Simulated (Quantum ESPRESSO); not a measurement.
Run report: Hg, fields calculation

The run: fields calculation of Hg (P-1, 2 atoms in the cell). Method and program: Kohn-Sham DFT of a periodic cell, PBE with D3M, PseudoDojo 0.4.1 SR PBEsol standard, no spin polarisation (Quantum ESPRESSO 7.5).

The structure derives from a Materials Project entry. Some settings of this run were made unusual or wrong on purpose.

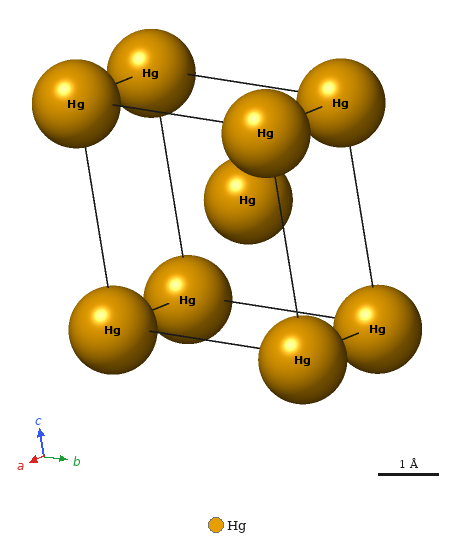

Figure 1. The input geometry (spheres-only view of the reduced cell, seen slightly off an axis). An atom can appear more than once, as a periodic image.

## What the run reported

| quantity | value |
| --- | --- |
| outcome | converged |
| space group (tolerance 0.01 Å) | P-1 (2) |
| electrons treated | 40 |
| free energy | −8394.1481 eV |
| Fermi energy | 13.177 eV |
| gap on the k-point mesh | 1.46 eV |
| pressure | −2627.24 GPa |
| largest force (length of the vector) | 4.350 eV/Å |
| hardware | 1 thread of Intel Xeon (Sapphire Rapids), 16 GiB of memory available, shared host |
| wall time | 26 s |
| peak memory | 0.06 GiB |

## What went wrong

Some settings of this run were drawn to be unusual or wrong (ecut_scale set to 0.15). It converged; results that depend on the unusual settings are not reference values. Further notes kept with the run: potentials made for another functional. Notes on the run: negative rho. Points of doubt noted for this run: potentials made for another functional.

## Input file
```
&CONTROL
  calculation = 'scf'
  prefix = 'pwscf'
  outdir = './tmp'
  pseudo_dir = './pseudo'
  tprnfor = .true.
  tstress = .true.
  disk_io = 'low'
/
&SYSTEM
  ibrav = 0
  nat = 2
  ntyp = 1
  ecutwfc = 10
  nbnd = 28
  input_dft = 'pbe'
  occupations = 'smearing'
  smearing = 'fd'
  degauss = 0.00999582
  vdw_corr = 'grimme-d3'
  dftd3_version = 5
/
&ELECTRONS
  conv_thr = 4d-10
  electron_maxstep = 60
  mixing_beta = 0.5
/
ATOMIC_SPECIES
Hg   200.5920 Hg.upf
CELL_PARAMETERS angstrom
  -2.8981920300    2.8873127000    1.5609024600
   2.9274040800   -2.8990868300    1.6372620300
   2.8970761100    2.8979709100   -1.5828383400
ATOMIC_POSITIONS crystal
Hg     0.6958900000    0.2046206600    0.4874294700
Hg     0.0541100000    0.0453793400    0.0125705300
K_POINTS automatic
10 9 7 0 0 0
```

Run as:
```bash
OMP_NUM_THREADS=1 pw.x -in pw.in > pw.out
```

## Log
```
This program is part of the open-source Quantum ESPRESSO suite
     for quantum simulation of materials; please cite
         "P. Giannozzi et al., J. Phys.:Condens. Matter 21 395502 (2009);
         "P. Giannozzi et al., J. Phys.:Condens. Matter 29 465901 (2017);
         "P. Giannozzi et al., J. Chem. Phys. 152 154105 (2020);
          URL
     in publications or presentations arising from this work. More details at

     IMPORTANT: XC functional enforced from input :
     Exchange-correlation= PBE
                           (   1   4   3   4   0   0   0)
     Any further DFT definition will be discarded
     Please, verify this is what you really want

     Message from routine setup:
     using ibrav=0 with symmetry is DISCOURAGED, use correct ibrav instead

     G-vector sticks info
     --------------------
     sticks:   dense  smooth     PW     G-vecs:    dense   smooth      PW
     Sum         151     151     71                 1563     1563     489

     Using Slab Decomposition

     bravais-lattice index     =            0
     lattice parameter (alat)  =       8.2744  a.u.
     unit-cell volume          =     363.5851 (a.u.)^3
     number of atoms/cell      =            2
     number of atomic types    =            1
     number of electrons       =        40.00
     number of Kohn-Sham states=           28
     kinetic-energy cutoff     =      10.0000  Ry
     charge density cutoff     =      40.0000  Ry
     scf convergence threshold =      4.0E-10
     mixing beta               =       0.5000
     number of iterations used =            8  plain     mixing
     Exchange-correlation= PBE
                           (   1   4   3   4   0   0   0)

     celldm(1)=   8.274435  celldm(2)=   0.000000  celldm(3)=   0.000000
     celldm(4)=   0.000000  celldm(5)=   0.000000  celldm(6)=   0.000000

     crystal axes: (cart. coord. in units of alat)
               a(1) = (  -0.661893   0.659408   0.356481 )
               a(2) = (   0.668564  -0.662097   0.373920 )
               a(3) = (   0.661638   0.661842  -0.361491 )

     reciprocal axes: (cart. coord. in units 2 pi/alat)
               b(1) = ( -0.012674  0.762059  1.372032 )
               b(2) = (  0.739036  0.005308  1.362380 )
               b(3) = (  0.751948  0.756988 -0.004081 )

     PseudoPot. # 1 for Hg read from file:
     Hg.upf
     Pseudo is Norm-conserving + core correction, Zval = 20.0
     Generated using ONCVPSP code by D. R. Hamann
     Using radial grid of 1246 points,  7 beta functions with:
                l(1) =   0
                l(2) =   0
                l(3) =   1
                l(4) =   1
                l(5) =   2
                l(6) =   2
                l(7) =   3

     atomic species   valence    mass     pseudopotential
     Hg               20.00   200.59200     Hg( 1.00)

      2 Sym. Ops., with inversion, found ( 1 have fractional translation)

   Cartesian axes

     site n.     atom                  positions (alat units)
         1        Hg     tau(   1) = (  -0.0013007   0.6459983   0.1483821  )
         2        Hg     tau(   2) = (   0.0028411   0.0139548   0.0317133  )

     --------------------------------------------
     DFT-D3 Dispersion Correction (3-body terms):
     --------------------------------------------
       Reference C6 values for interpolation:

         atom   Coordination number   C6
         Hg         0.000           724.15
         Hg         1.990           597.72

       Values used:

         atom   Coordination number  R0_AB[au]  C6      C8
         Hg         6.876            3.175    597.72  60000.39
         Hg         6.876            3.175    597.72  60000.39

         Molecular C6 ( Ry / a.u.^6 ) =      2390.89

     number of k points=   316  Fermi-Dirac smearing, width (Ry)=  0.0100

     Number of k-points >= 100: set verbosity='high' to print them.

     Dense  grid:     1563 G-vectors     FFT dimensions: (  20,  20,  18)

     Check: negative core charge=   -0.005895

     Initial potential from superposition of free atoms

     starting charge      39.9999, renormalised to      40.0000

     negative rho (up, down):  7.586E-02 0.000E+00
     Starting wfcs are   20 randomized atomic wfcs +    8 random wfcs

     Self-consistent Calculation

     iteration #  1     ecut=    10.00 Ry     beta= 0.50
     Davidson diagonalization with overlap
     ethr =  1.00E-02,  avg # of iterations =  5.9

     total energy              =    -613.97656087 Ry
     estimated scf accuracy    <      33.15929789 Ry

     iteration #  2     ecut=    10.00 Ry     beta= 0.50
     Davidson diagonalization with overlap
     ethr =  1.00E-02,  avg # of iterations =  2.0

     total energy              =    -617.27722829 Ry
     estimated scf accuracy    <       3.32450654 Ry

     iteration #  3     ecut=    10.00 Ry     beta= 0.50
     Davidson diagonalization with overlap
     ethr =  8.31E-03,  avg # of iterations =  1.0

     total energy              =    -616.93572211 Ry
     estimated scf accuracy    <       0.55346322 Ry

     iteration #  4     ecut=    10.00 Ry     beta= 0.50
     Davidson diagonalization with overlap
     ethr =  1.38E-03,  avg # of iterations =  1.1

     total energy              =    -616.95828861 Ry
     estimated scf accuracy    <       0.00370221 Ry

     iteration #  5     ecut=    10.00 Ry     beta= 0.50
     Davidson diagonalization with overlap
     ethr =  9.26E-06,  avg # of iterations =  5.5

     total energy              =    -616.95849937 Ry
     estimated scf accuracy    <       0.00034583 Ry

     iteration #  6     ecut=    10.00 Ry     beta= 0.50
     Davidson diagonalization with overlap
     ethr =  8.65E-07,  avg # of iterations =  2.0

     total energy              =    -616.95851427 Ry
     estimated scf accuracy    <       0.00000782 Ry

     iteration #  7     ecut=    10.00 Ry     beta= 0.50
     Davidson diagonalization with overlap
     ethr =  1.95E-08,  avg # of iterations =  2.1

     total energy              =    -616.95850804 Ry
     estimated scf accuracy    <       0.00000099 Ry

     iteration #  8     ecut=    10.00 Ry     beta= 0.50
     Davidson diagonalization with overlap
     ethr =  2.48E-09,  avg # of iterations =  1.6

     total energy              =    -616.95850407 Ry
     estimated scf accuracy    <       0.00000015 Ry

     iteration #  9     ecut=    10.00 Ry     beta= 0.50
     Davidson diagonalization with overlap
     ethr =  3.78E-10,  avg # of iterations =  2.0

     total energy              =    -616.95850386 Ry
     estimated scf accuracy    <          5.0E-09 Ry

     iteration # 10     ecut=    10.00 Ry     beta= 0.50
     Davidson diagonalization with overlap
     ethr =  1.25E-11,  avg # of iterations =  2.0

     End of self-consistent calculation

     Number of k-points >= 100: set verbosity='high' to print the bands.

     the Fermi energy is    13.1771 ev

!    total energy              =    -616.95850374 Ry
     estimated scf accuracy    <          2.6E-10 Ry
     smearing contrib. (-TS)   =      -0.00001082 Ry
     internal energy E=F+TS    =    -616.95849292 Ry

     The total energy is F=E-TS. E is the sum of the following terms:
     one-electron contribution =    -215.52361809 Ry
     hartree contribution      =     100.27535840 Ry
     xc contribution           =     -98.47852253 Ry
     ewald contribution        =    -403.12265254 Ry
     DFT-D3 Dispersion         =      -0.10905817 Ry

     convergence has been achieved in  10 iterations

     Forces acting on atoms (cartesian axes, Ry/au):

     atom    1 type  1   force =    -0.01541571    0.14139484    0.09162020
     atom    2 type  1   force =     0.01541571   -0.14139484   -0.09162020

     Total force =     0.239267     Total SCF correction =     0.000094

     Computing stress (Cartesian axis) and pressure

          total   stress  (Ry/bohr**3)                   (kbar)     P=   -26272.42
  -0.17922541  -0.00000425   0.00012469       -26364.97       -0.62       18.34
  -0.00000425  -0.17771968   0.00034170           -0.62   -26143.47       50.27
   0.00012469   0.00034170  -0.17884370           18.34       50.27   -26308.82

=------------------------------------------------------------------------------=
   JOB DONE.
=------------------------------------------------------------------------------=
```
